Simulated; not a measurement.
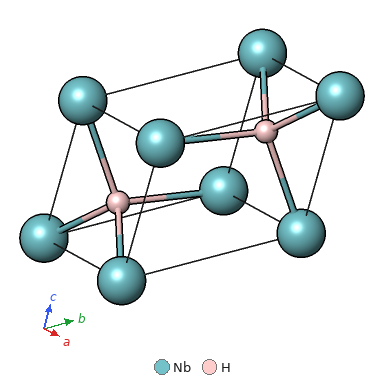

System: NbH₂, space group Fm-3m (No. 225). The picture shows the cell.

Input file:
```
crystal:
  lattice:
    - [0.0, 2.281403013, 2.281403013]
    - [2.281403013, 0.0, 2.281403013]
    - [2.281403013, 2.281403013, 0.0]
  atoms:
    - { symbol: Nb, position: [0.0, 0.0, 0.0] }
    - { symbol: H, position: [0.25, 0.25, 0.25] }
    - { symbol: H, position: [0.75, 0.75, 0.75] }
basis:
  ecutwfc: 420
kpoints:
  mp_grid: { grid: [16, 16, 16] }
hamiltonian:
  xc: pbe
scf:
  occupations: { method: fermi_dirac, width: 0.15 }
output:
  eigenvalues: true
phonons:
  method: dfpt
  qmesh: [4, 4, 4]
  temperatures: { t_max: 1000, t_step: 100 }
  qpath:
    path:
      - [[0.0, 0.0, 0.0], [0.5, 0.0, 0.5], [0.625, 0.25, 0.625]]
      - [[0.375, 0.375, 0.75], [0.0, 0.0, 0.0], [0.5, 0.5, 0.5], [0.5, 0.25, 0.75], [0.5, 0.0, 0.5]]
    npoints: 8
```

How it was computed, with an electronic-structure code: harmonic phonon frequencies at the irreducible points of a q mesh with atoms at rest in the given cell, q in fractions of the reciprocal cell vectors, no long-range term at q = 0, imaginary frequencies are negative, the first points where there are many; plane waves with PAW datasets. Level: PBE, no spin polarisation.

- wave cutoff: 420 eV
- k mesh: 16×16×16
- occupations: Fermi–Dirac
- smearing width: 0.15 eV
- pressure: 0 GPa
- phonon method: linear response
- q mesh: 4×4×4

Describe the result: the phonon frequencies at several wave vectors (in fractions of the reciprocal vectors of the given cell).

No frequency is imaginary, so the structure is stable to these displacements at the wave vectors computed. The highest mode among the wave vectors computed lies at 1360.7 cm⁻¹, at (0.25 −0.5 −0.25).

```
            at  frequency (cm⁻¹)
       (0 0 0)               0.0
       (0 0 0)               0.0
       (0 0 0)               0.0
       (0 0 0)            1057.6
       (0 0 0)            1057.6
       (0 0 0)            1057.6
       (0 0 0)            1257.6
       (0 0 0)            1257.6
       (0 0 0)            1257.6
    (0 0 0.25)              90.3
    (0 0 0.25)              90.3
    (0 0 0.25)             164.6
    (0 0 0.25)            1082.6
    (0 0 0.25)            1082.6
    (0 0 0.25)            1175.2
    (0 0 0.25)            1265.3
    (0 0 0.25)            1276.9
    (0 0 0.25)            1276.9
    (0 0 -0.5)             137.6
    (0 0 -0.5)             137.6
    (0 0 -0.5)             185.2
    (0 0 -0.5)            1132.7
    (0 0 -0.5)            1132.7
    (0 0 -0.5)            1233.2
    (0 0 -0.5)            1262.8
    (0 0 -0.5)            1262.8
    (0 0 -0.5)            1268.8
 (0 0.25 0.25)             109.5
 (0 0.25 0.25)             109.5
 (0 0.25 0.25)             177.7
 (0 0.25 0.25)            1072.9
 (0 0.25 0.25)            1072.9
 (0 0.25 0.25)            1196.6
 (0 0.25 0.25)            1244.3
 (0 0.25 0.25)            1297.8
 (0 0.25 0.25)            1297.8
 (0 0.25 -0.5)             151.7
 (0 0.25 -0.5)             155.0
 (0 0.25 -0.5)             198.2
 (0 0.25 -0.5)            1156.8
 (0 0.25 -0.5)            1162.5
 (0 0.25 -0.5)            1172.3
 (0 0.25 -0.5)            1266.6
 (0 0.25 -0.5)            1270.1
 (0 0.25 -0.5)            1323.1
(0 0.25 -0.25)             127.3
(0 0.25 -0.25)             144.6
(0 0.25 -0.25)             196.7
(0 0.25 -0.25)            1130.3
(0 0.25 -0.25)            1142.9
(0 0.25 -0.25)            1200.1
(0 0.25 -0.25)            1249.1
(0 0.25 -0.25)            1279.6
(0 0.25 -0.25)            1297.4
 (0 -0.5 -0.5)             161.1
 (0 -0.5 -0.5)             161.1
 (0 -0.5 -0.5)             210.3
 (0 -0.5 -0.5)            1137.8
 (0 -0.5 -0.5)            1215.3
 (0 -0.5 -0.5)            1215.3
```
(the first 60 of 72 rows)

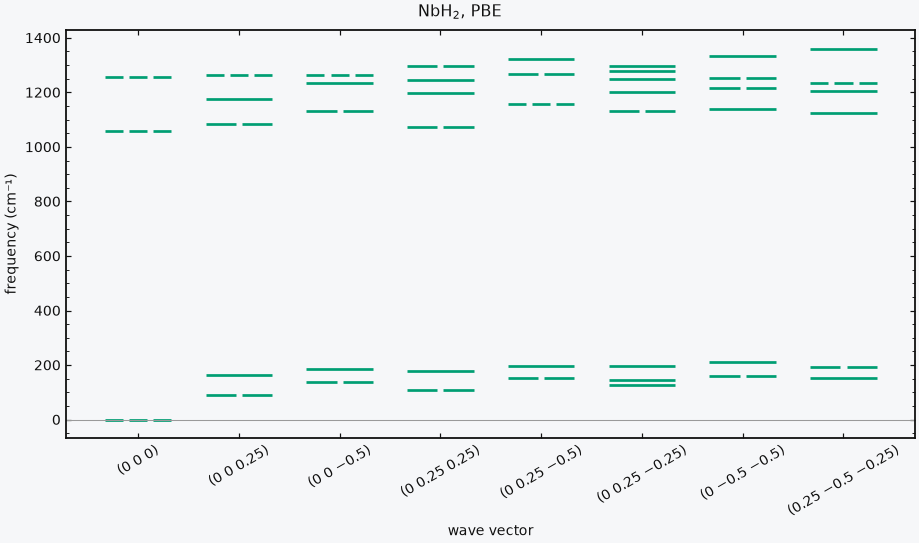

Imaginary frequencies are drawn as negative.

Caveats: metal sensitive to the k mesh.

Time and hardware: the PBE phonon run behind this took 6.4 min (wall time) on 2 threads (processor not recorded). The program was a development build.
